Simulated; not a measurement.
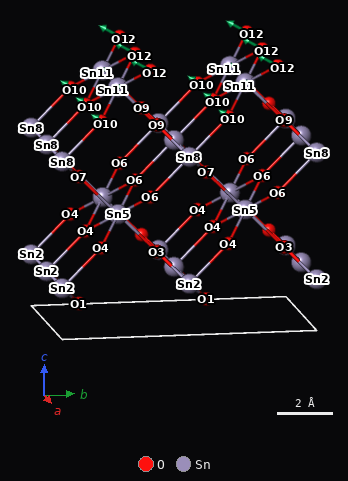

A constrained relaxation of a slab of composition SnO$_{2}$ (cut from the Pnnm phase). The starting structure is drawn; green arrows show the displacements, 3 times their true length.

The picture is a ball-and-stick view of the 2 × 2 repeat of the cell, outlined in the plane, without the vacuum, seen slightly off an axis.

Case: clean slab, lower half held. The slab is the (1 0 0) face of SnO2. 6 atoms are held fixed.

Level of theory: DFT PBEsol, scalar-relativistic, plane waves, PAW.

Input
```yaml
crystal:
  lattice:
    - [3.2119791572, 0.0, 0.0]
    - [0.0, 4.7700658454, 0.0]
    - [0.0, 0.0, 26.0012228805]
  atoms:
    - { symbol: O, position: [0.5, 0.1936529226, 0.3269077012] }
    - { symbol: Sn, position: [0.0, 0.0, 0.3624490355] }
    - { symbol: O, position: [0.5, 0.8063470774, 0.3979903698] }
    - { symbol: O, position: [0.0, 0.3063470774, 0.4186083442] }
    - { symbol: Sn, position: [0.5, 0.5, 0.4541496785] }
    - { symbol: O, position: [0.0, 0.6936529226, 0.4896910128] }
    - { symbol: O, position: [0.5, 0.1936529226, 0.5103089872] }
    - { symbol: Sn, position: [0.0, 0.0, 0.5458503215] }
    - { symbol: O, position: [0.5, 0.8063470774, 0.5813916558] }
    - { symbol: O, position: [0.0, 0.3063470774, 0.6020096302] }
    - { symbol: Sn, position: [0.5, 0.5, 0.6375509645] }
    - { symbol: O, position: [0.0, 0.6936529226, 0.6730922988] }
basis:
  ecutwfc: 420
kpoints:
  mp_grid: { grid: [8, 6, 1] }
hamiltonian:
  xc: pbesol
scf:
  occupations: { method: gaussian, width: 0.05 }
output:
  forces: true
  eigenvalues: true
  write_density: true
  write_potential: true
  elf: true
  volumetric_format: npy
relax:
  adjacent_minimum: "off"
  f_tol: 0.03
  max_steps: 70
  constraints: [{ sites: [0, 1, 2, 3, 4, 5] }]
efield:
  axis: 3
  dipole_correction: true
  ramp_width: 0.04
```

Launched with:
```bash
dft run input.yaml --threads 2 --pin off --max-ram 5120MiB --backend cpu --events-out ev --progress --plain --runs-dir out
```

Q: What happened in the run?

A: The atom that moves furthest is O12 (0.31 Å at 60° to the normal (+c side)). Largest moves by element: O 0.31 Å, Sn 0.07 Å. The cell doesn't change. Among the contacts that change: O10–Sn11 2.070 → 2.134 Å, Sn11–O12 2.070 → 2.009 Å, O9–Sn11 2.066 → 2.032 Å, Sn8–O10 2.066 → 2.046 Å. Bond angles that change, for instance: O10–Sn11–O12 180.0° → 165.0°, O9–Sn11–O12 90.0° → 101.1°, O12–Sn11–O12 101.7° → 106.1°. After 5 geometry steps the energy has fallen by 0.278 eV per cell of the calculation. Largest force component left free by the constraints: 2.3 eV/Å at the start, 0.0082 eV/Å at the end. The run took 5.7 min on 2 threads of Intel(R) Xeon(R) Processor @ 2.50GHz (Skylake/Cascade Lake) (shared host), peak memory 0.84 GiB.
